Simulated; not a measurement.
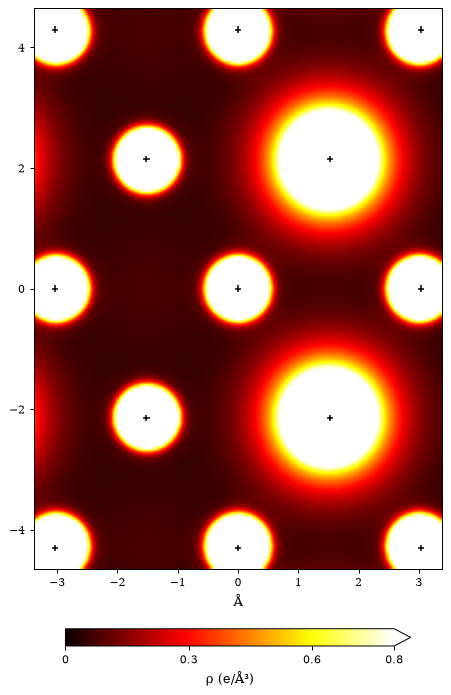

The valence charge density (pseudo) on a plane through atoms (crosses mark nuclei in the plane).

The calculation used DFT, HSE06, plane waves, PAW.

Candidates:
A. Li$_{3}$As, a = 6.08 Å, b = 6.08 Å, c = 6.08 Å, α = 90.00°, β = 90.00°, γ = 90.00°. Space group Fm-3m; started from the cubic alkali pnictide (D0_3 / full Heusler) prototype, which need not be the ambient phase; changed on purpose from its base cell (hydrostatic strain -0.5%).
B. YHSe, a = 3.92 Å, b = 3.84 Å, c = 6.43 Å, α = 90.00°, β = 90.00°, γ = 90.00°. Space group Amm2; a cell that goes back to a database of computed crystals (as listed there, or changed since), not necessarily the ambient phase; started from the database structure prototype, which need not be the ambient phase; changed on purpose from its base cell (uniaxial y strain -3.3%); computed pressure about 2 GPa in this cell.
C. GaCuSe$_{2}$, a = 3.98 Å, b = 3.98 Å, c = 6.53 Å, α = 90.00°, β = 90.00°, γ = 120.00°. Space group P3m1; started from the I-III-VI2 ordering on wurtzite lattice prototype, which need not be the ambient phase; computed without spin polarisation.

Which candidate gave the map?

Answer. Candidate A: Li$_{3}$As on the (011) plane of the conventional cell, which holds Li and As. Li–As (2.63 Å): ρ at the midpoint is about 0.25 e/Å³. Li–As (3.04 Å): ρ is about 0.16 e/Å³ halfway.

Wall times: HSE06 single point (2 runs, 3 to 4 atoms), 25 to 76 s each on 4 threads; HSE06 relaxation (4 atoms), 6.5 min on 2 threads. They ran on various AMD EPYC and Intel Xeon processors. Launch command of the longest: `dft run input.yaml --threads 2 --pin off --max-ram 2211MiB --backend cpu --events-out ev --progress --plain --runs-dir out`. This isn't a like-for-like benchmark. The hosts were shared, so the times are rough. The program was a development build.
